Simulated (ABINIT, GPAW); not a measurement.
Misses of the computed band gap against measured values for 6 crystals, in order of the measured value (0.19 to 7.77 eV). Calculated with ABINIT, GPAW for static lattices; spin-orbit coupling is off unless named.

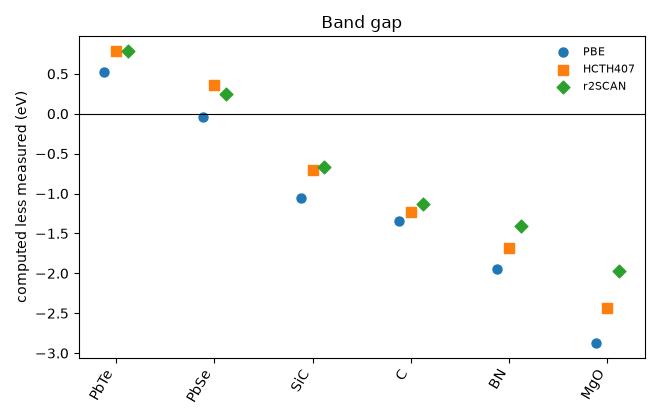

### Which level lies closest to the measurements, and where is the worst miss?

r2SCAN lies closest. Mean absolute errors: r2SCAN 1.04, HCTH407 1.20, PBE 1.30 eV; mean signed errors: PBE -1.12, HCTH407 -0.82, r2SCAN -0.69. The worst miss is PBE on MgO (-2.88). Measured values are compiled from printed reference works.
